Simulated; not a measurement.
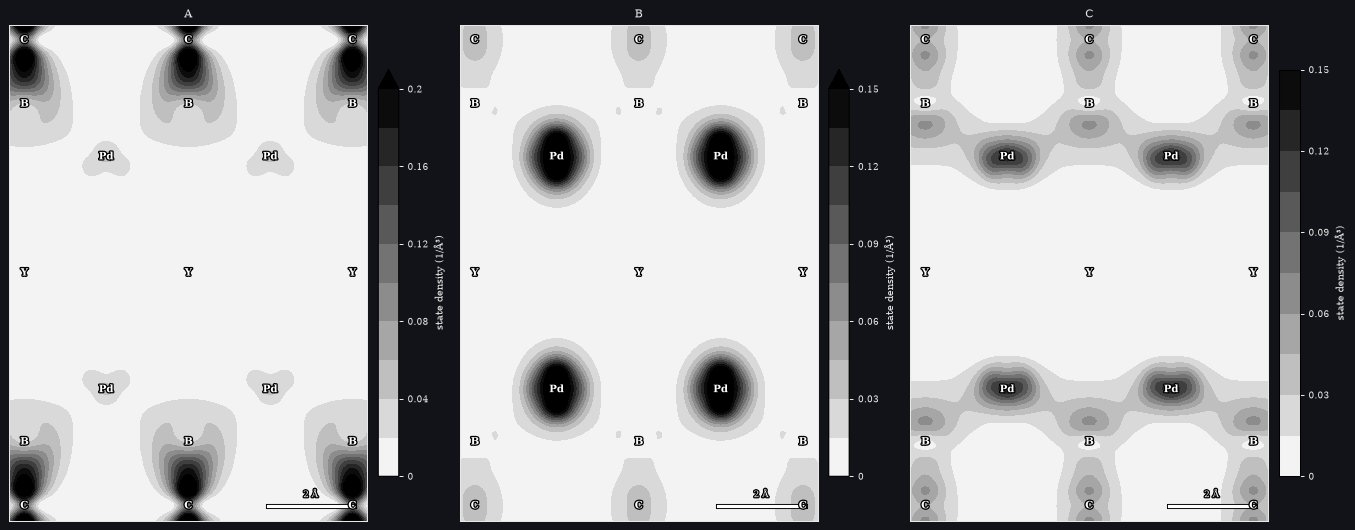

YB2Pd2C: densities of the states in three energy windows, on the (010) plane of the conventional cell.

Space group I4/mmm. The cell comes from a database of computed structures, not from a measurement.

The calculation used DFT PBE, scalar-relativistic, plane waves, PAW.

The plotted fields are those of the smooth pseudo-waves, so they aren't physical inside the PAW spheres.

Match the panels to the energy ranges (zero at the Fermi level): −10.0 to −8.8 eV, −8.5 to −5.7 eV and −5.7 to −2.8 eV.

Panel A: −10.0 to −8.8 eV, a separate group of bands, mainly B 2s (40 %), C 2p (35 %) and Pd 4d (10 %).
Panel B: −5.7 to −2.8 eV, the middle third of the occupied valence band, mainly Pd 4d (70 %) and B 2p (15 %).
Panel C: −8.5 to −5.7 eV, the lower third of the occupied valence band, mainly Pd 4d (45 %), B 2p (30 %) and C 2p (10 %).
The characters are Löwdin shares on a minimal set of atomic orbitals.

Cost of the run: 12 s on 2 threads of Arm Neoverse N1 (shared host), peak memory 0.49 GiB.
